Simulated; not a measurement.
Consider this structure.

```
Si
1.0
     5.43383    0.00000    0.00000
     0.00000    5.43383    0.00000
     0.00000    0.00000    5.43383
Si
8
Direct
  0.75000 0.25000 0.75000
  0.50000 0.00000 0.50000
  0.75000 0.75000 0.25000
  0.50000 0.50000 0.00000
  0.25000 0.25000 0.25000
  0.00000 0.00000 0.00000
  0.25000 0.75000 0.75000
  0.00000 0.50000 0.50000
```

### Say what kind of structure these coordinates give.

The element is silicon. The structure has Fd-3m (No. 227) symmetry and a face-centred cubic lattice. The structure is of the kind named diamond. The cell holds eight atoms. The neighbours of Si are four Si in a tetrahedral arrangement at 2.35 Å. The bonds build a three-dimensional framework.

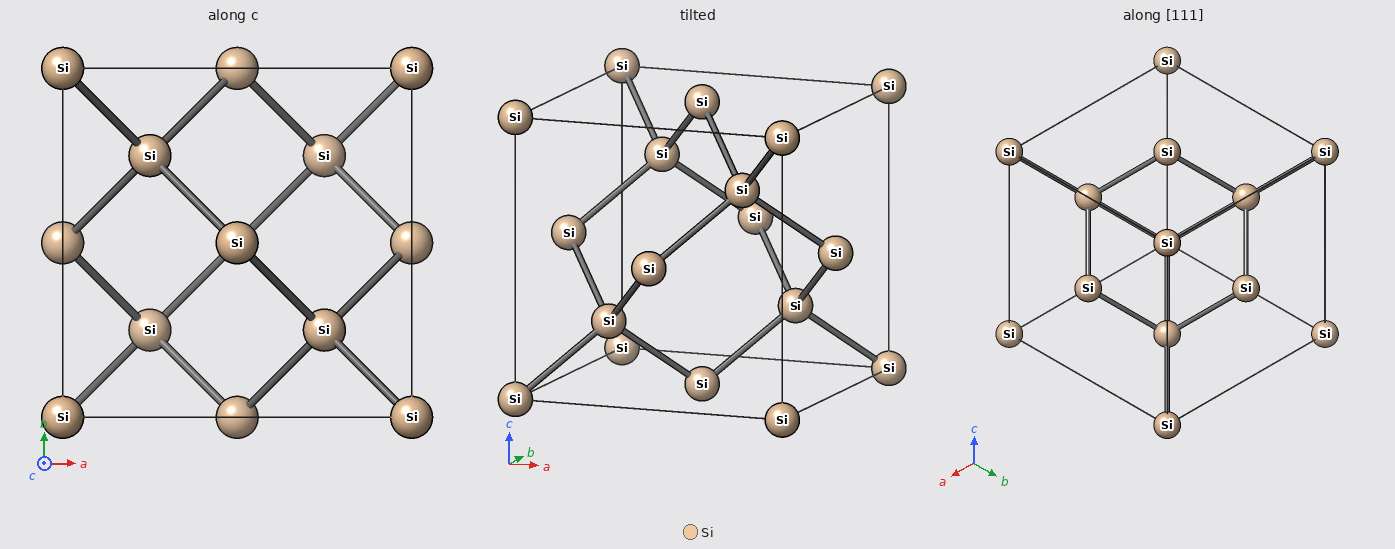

Structure drawing (ball-and-stick), viewed along the c axis, slightly off an axis and along [111]. The frame is the conventional unit cell; atoms at its boundary are shown with their periodic copies.

Provenance: a structure listed in the Materials Project. Earlier steps of the study may have refined or changed the cell and positions. The program was used for an electronic-structure calculation on it.

Timing: a run of the PBEsol single point behind this (32 atoms in its input) took 5.3 s of wall time on 4 threads of Arm Neoverse V2, with a peak memory of 1.8 GiB. Command: `dft run input.yaml --threads 4 --pin off --max-ram 6144MiB --backend cpu --events-out ev --progress --plain --runs-dir out`. The host was shared with other jobs. The program was a development build.
